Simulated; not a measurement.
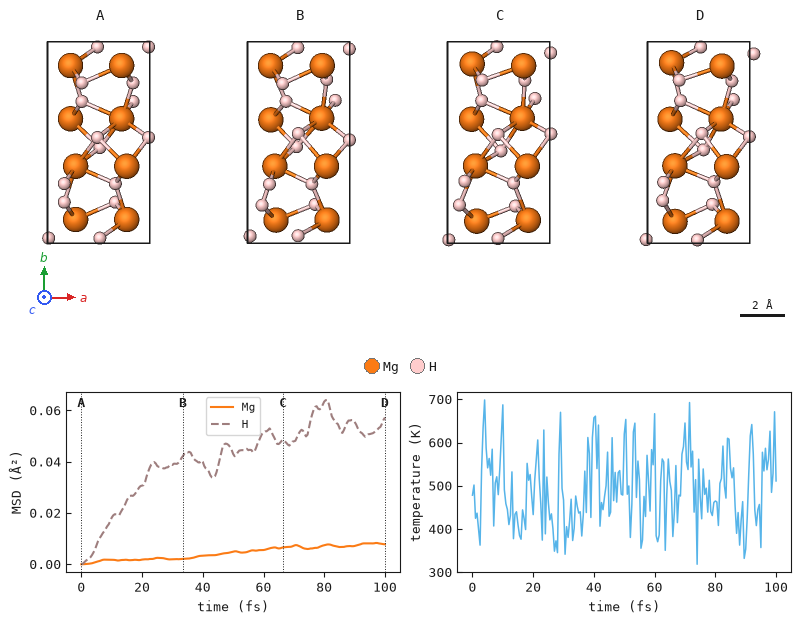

Molecular dynamics of MgH₂ with an H vacancy (23 atoms in the cell, charge -1), 100 fs long. Frames (A at 0 fs, B at 34 fs, C at 66 fs, D at 100 fs) and the history of the run. A ball-and-stick model of the simulation cell, seen along the c axis. Bonds to atoms that aren't drawn are left out.

The calculation used an electronic-structure code, DFT PBE, scalar-relativistic, plane waves, PAW. Run with plane-wave cutoff 420 eV; k-point mesh 2 × 1 × 2; Fermi-Dirac smearing 0.05 eV; low-accuracy preset; Langevin thermostat (NVT); set temperature 500 K; time step 0.5 fs; friction 1 per fs.

**Describe the run.**

Over the second half the temperature averages 500 K (spread ±85 K). The potential energy still changes at the end, so equilibrium isn't shown. The potential energy in the second half lies on average 40.5 meV per atom above the first frame. Root-mean-square distances from the starting positions over the second half, with the common drift of all atoms taken out: H 0.23 Å, Mg 0.08 Å. The run lasts only 100 fs, too short to tell vibration from diffusion. The friction is so strong that the slow modes are overdamped, and the motion no longer resembles free dynamics.

Limits of the set-up: the program's low-accuracy preset was used; the periodic images lie only 4.7 Å apart, so the values are limited by the cell's size; the cell is charged, on a uniform background, and energies carry no finite-size correction.

The PBE dynamics run behind this (23 atoms in its input) took 6.8 min (wall time) on one thread of Arm Neoverse V1. The command was `dft run input.yaml --threads 1 --pin off --max-ram 3072MiB --backend cpu --events-out ev --progress --plain --runs-dir out`. The host was shared, so the time is rough. The program was a development build.
